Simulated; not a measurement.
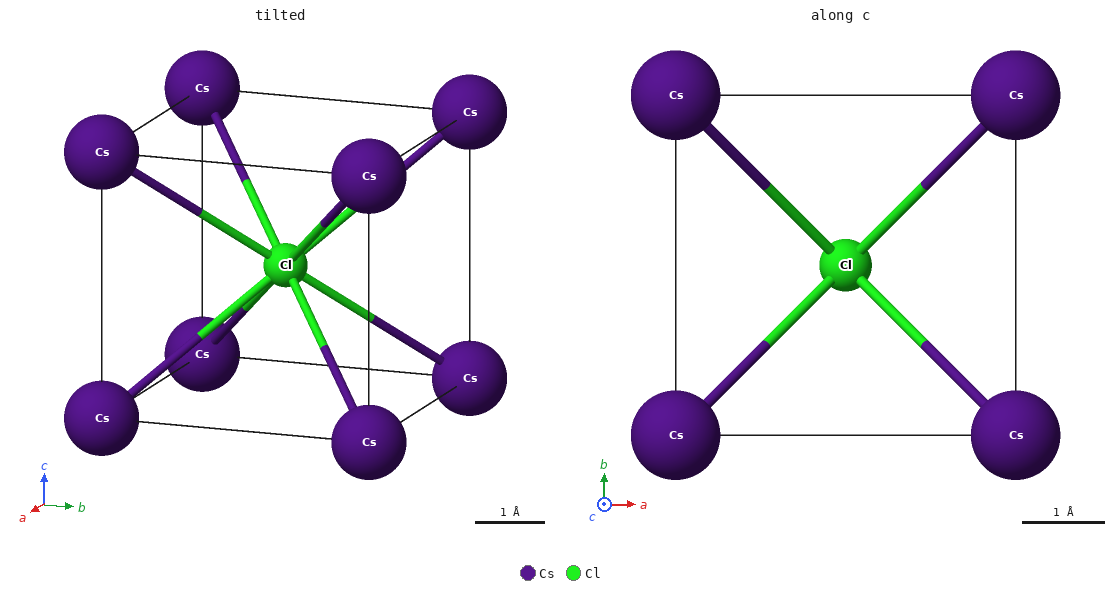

Ball-and-stick representation of a periodic structure, projected slightly off an axis and along the c axis. The frame is the simulation cell; atoms at its boundary are shown with their periodic copies.

This input was run:
```yaml
crystal:
  lattice:
    - [4.1794864713, 0.0, 0.0]
    - [0.0, 4.1794864713, 0.0]
    - [0.0, 0.0, 4.0123070124]
  atoms:
    - { symbol: Cs, position: [0.0, 0.0, 0.0] }
    - { symbol: Cl, position: [0.5, 0.5, 0.5] }
basis:
  ecutwfc: 500
kpoints:
  mp_grid: { grid: [6, 6, 6] }
hamiltonian:
  xc: r2scan
scf:
  occupations: { method: gaussian, width: 0.05 }
output:
  forces: true
  stress: true
  eigenvalues: true
  write_density: true
  write_potential: true
  elf: true
  volumetric_format: npy
```
Run as:
```sh
dft run input.yaml --threads 1 --pin off --max-ram 2560MiB --backend cpu --events-out ev --progress --plain --runs-dir out
```

Calculation details: DFT r2SCAN, scalar-relativistic, plane waves, PAW; a cutoff energy of 500 eV, k-point mesh 6×6×6, Gaussian smearing of 0.05 eV, no spin polarisation.

Question: Is it conducting or gapped at this level?

Answer: An insulator at this level, with a gap of 5.75 eV on the k-mesh (the true edges may lie between mesh points, so the gap can be somewhat smaller).

Question: Would the cell expand or shrink if it could?

Answer: The computed pressure is 0.2 GPa (compressed: it would expand). The stress isn't hydrostatic: its largest component is 1.0 GPa in size.

Provenance: a structure as deposited in the Crystallography Open Database. The cell was then strained or its atoms displaced on purpose. It was run through an electronic-structure code as a DFT input.

A run of the r2SCAN single point behind this (2 atoms in its input) needed 7.8 s (wall time) on one thread of Arm Neoverse V1, with a peak memory of 0.46 GiB. The host was shared, so the time is rough. The program was a development build.
